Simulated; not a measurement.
System: GaSe (space group R3m).

Method: all-electron LAPW DFT, no spin polarisation; energies at scaled volumes of the given cell, shape and fractions fixed, counted from the fit's minimum, third-order Birch-Murnaghan fit. All runs: no spin polarisation.

k mesh 8×8×8; occupations Fermi–Dirac; smearing width 0.05 eV; potentials all electron LAPW, scalar relativistic.

Describe the result: the energy against volume, with one curve for each functional. The cases: PBEsol; LDA.

The fitted equilibrium volumes, smallest first, are LDA 25.73, PBEsol 26.57 Å³/atom. The fitted bulk moduli, smallest first, are PBEsol 53.8, LDA 58.2 GPa.

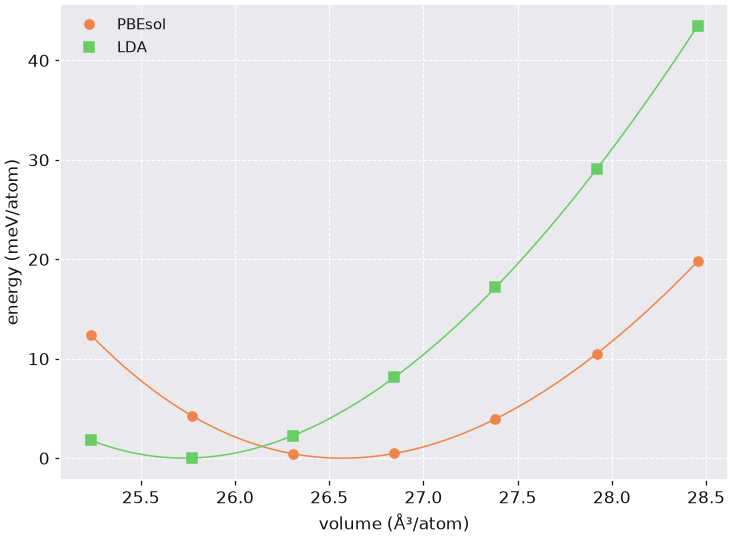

Note: the atomic fractions, and in a volume scan the shape, are frozen while scaling, which makes layered, chain and framework solids too stiff.

Run times: of two timed runs behind this (inputs of 4 atoms), the shorter needed 4.9 min of wall time and the longer 5.7 min, on 2 threads of Intel Xeon 6975P-C (Granite Rapids). The hosts were shared with other jobs. The program was a development build.
